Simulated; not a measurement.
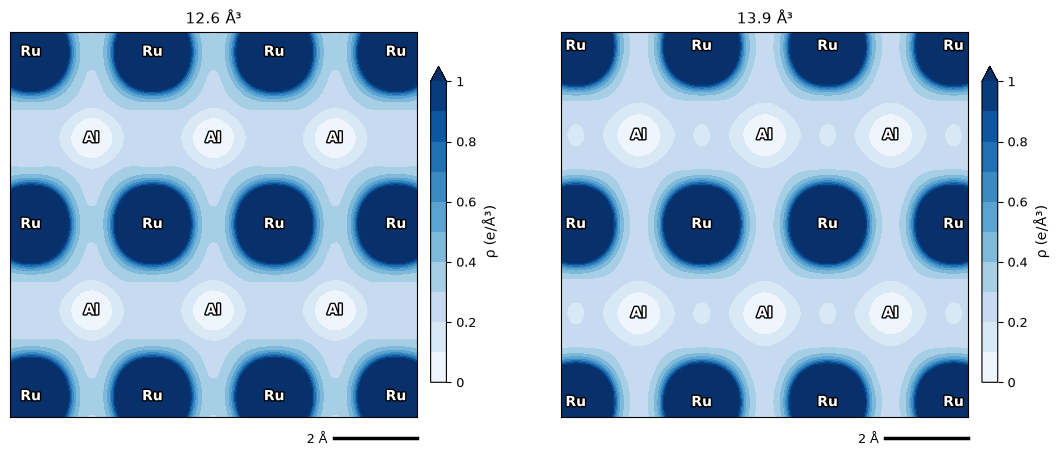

AlRu. The valence electron density of cells scaled evenly to different volumes (given per atom above each panel), on the (110) plane of each (indices in the axes of the cell below), at one length scale and on one colour scale.

All numbers below come from Kohn-Sham DFT of a periodic cell, HSE06, built-in PAW.

The density is the valence pseudo-density of a PAW calculation; it isn't the true density close to the nuclei.

The largest cell:

```
Ru Al
1.0
     3.03097    0.00000    0.00000
     0.00000    3.03097    0.00000
     0.00000    0.00000    3.03097
Ru Al
1 1
Direct
  0.50000 0.50000 0.50000
  0.00000 0.00000 0.00000
```

| volume (Å³/atom) | Al–Ru contact in the plane (Å) | ρ at its midpoint (e/Å³) | pressure (GPa) | 
| --- | --- | --- | --- |
| 12.58 | 2.538 | 0.390 | 10.2 | 
| 12.85 | 2.556 | ? | ? | 
| 13.92 | 2.625 | 0.339 | −11.7 | 

Q: Estimate the missing row, and compare with the calculation.

A: Over the known rows ln ρ falls by 1.61 per Å of Al–Ru distance (the line through the two), which gives 0.379 e/Å³ at 2.556 Å; the calculation gives 0.379 e/Å³. For the pressure, a straight line in volume between the neighbouring rows gives 5.8 GPa; the calculation gives 4.8, lower because pressure rises ever faster on compression.

Cost: 3 timed runs behind this (HSE06 single point; inputs of 2 atoms) took 18 to 26 s of wall time each, on one NVIDIA H100 GPU, with 2 threads of AMD EPYC 7R13 (Zen 3). The hosts were shared, and the program was a development build.
